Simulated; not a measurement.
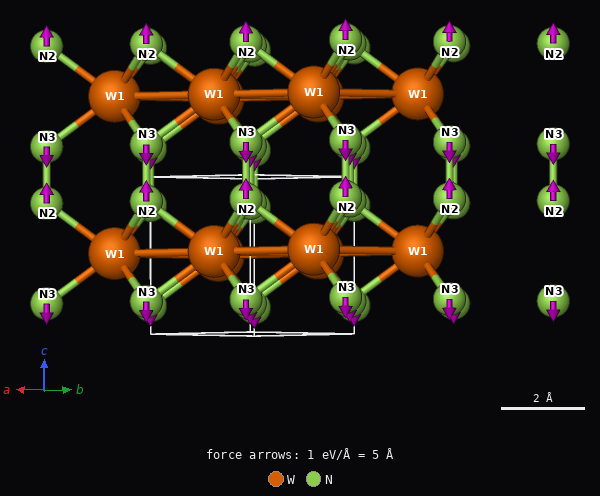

A changed version of solid WN2 (built on the database structure type) at its r2SCAN-relaxed geometry, with the computed forces as purple arrows. A ball-and-stick model of the cell of the calculation, repeated 2 × 3 × 2 with one cell outlined, seen from a free direction.

Computed with DFT, PBE, plane waves, PAW. (plane-wave cutoff 420 eV; k-point mesh 12 × 12 × 6; occupations fermi dirac; smearing width 0.02 eV; no spin polarisation)

> Describe the distortion and the response.

All lengths are scaled by −1.9 % (volume −5.6 %). The atoms were relaxed with r2SCAN under that strain, and this is a single point on that geometry. It costs 59.4 meV per atom. Pressure: 5.9 GPa before, 31.1 GPa after. The principal stresses (compression positive) are 38.1 GPa along c and 27.6 GPa across it. The largest forces, 0.1 eV/Å, act on N2 and N3; on N2 it points along +c. The band gap goes from 1.12 to 1.31 eV. Near-neighbour distances before and after: W–W 2.910 → 2.854 Å, N–W 2.087 → 2.049 Å, N–N 1.417 → 1.382 Å. The space group stays P-6m2 (No. 187).

Run times: two timed runs behind this (PBE single point; inputs of 3 atoms) took 1.4 s of wall time each, on 4 threads of Arm Neoverse V1. Launch command: `dft run input.yaml --threads 4 --pin off --max-ram 4608MiB --backend cpu --events-out ev --progress --plain --runs-dir out`. The hosts were shared, so the times are rough. The program was a development build.
